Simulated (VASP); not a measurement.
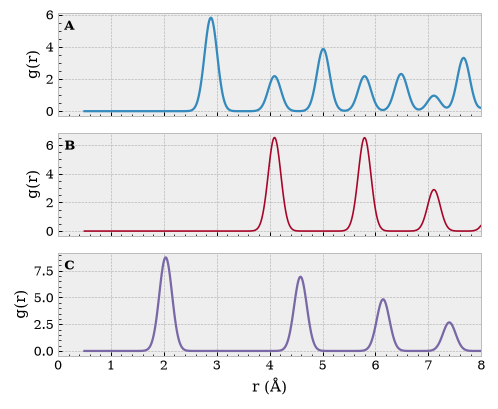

Element-resolved g(r), computed from the atomic positions of ScF₃, each distance broadened by a Gaussian of σ = 0.12 Å. Structure used: coordinates from a relaxation with VASP Kohn-Sham DFT of a periodic cell, vdW-DF, VASP PAW PBE potentials, recommended (VASP).

```
Sc F
1.0
     4.10222    0.00000    0.00000
     0.00000    4.10222    0.00000
     0.00000    0.00000    4.10222
Sc F
1 3
Direct
  0.00000 0.00000 0.00000
  0.00000 0.00000 0.50000
  0.00000 0.50000 0.00000
  0.50000 0.00000 0.00000
```

The panels are unlabelled. Name the pair for each.

Answer. panel A is F–F (first distance 2.90 Å); panel B is Sc–Sc (first distance 4.10 Å); panel C is Sc–F (first distance 2.05 Å).

Tabulate the first and second shells, merging distances less than 0.12 Å apart and averaging over sites.

Answer.
| pair | first shell (Å) | neighbours in it | second shell (Å) | neighbours in the second |
| --- | --- | --- | --- | --- |
| F–F | 2.90 | 8 F per F | 4.10 | 6 |
| Sc–Sc | 4.10 | 6 Sc per Sc | 5.80 | 12 |
| Sc–F | 2.05 | 6 F per Sc | 4.59 | 24 |

The vdW-DF cell relaxation behind this (4 atoms in its input) took 2.8 min (wall time) on one MPI rank of Intel Xeon Platinum 8488C (Sapphire Rapids). Command: `mpirun -np 1 vasp_std > vasp.out`. The host was shared with other jobs.
